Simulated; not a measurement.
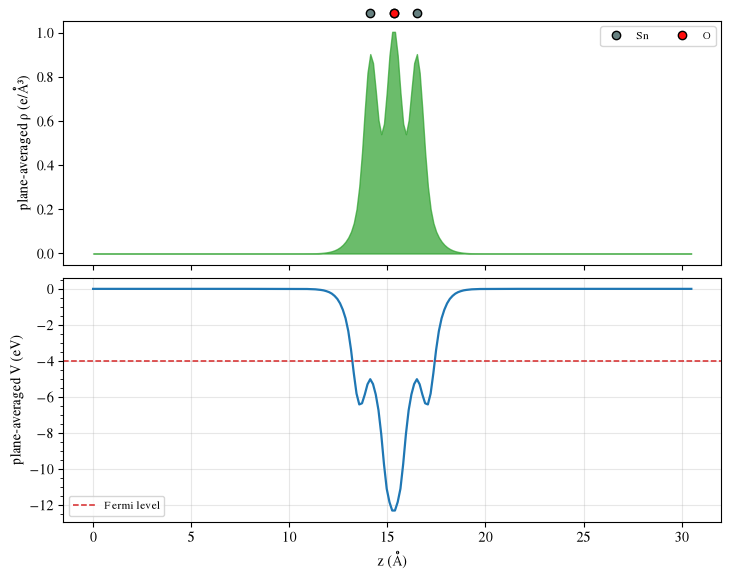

The picture shows: SnO (slab). Plane average of the electrostatic potential energy of an electron and of the valence pseudo-density across the slab. Circles mark the heights of the atoms.

Not relaxed (largest force 0.5 eV/Å).

These are results of DFT r2SCAN, scalar-relativistic, plane waves, PAW, not measurements.

Core electrons are frozen (PAW), and the valence fields are smoothed inside the atomic spheres.

**How far above the Fermi level of the calculation is the vacuum level?**

4.0 eV. The slab has a gap, so where the Fermi level lies in it, or at its edge, is a convention, and this isn't a work function in the metallic sense.

**What are the slab's thickness and the vacuum gap?**

The outermost nuclei are 2.4 Å apart, in 3 atomic planes; the rest of the cell's height, 28.3 Å, is vacuum.

Cost: the r2SCAN single point behind this (4 atoms in its input) took 40 s of wall time on 2 threads of Arm Neoverse N1, with a peak memory of 1.5 GiB. The host was shared, so the time is rough. The program was a development build.
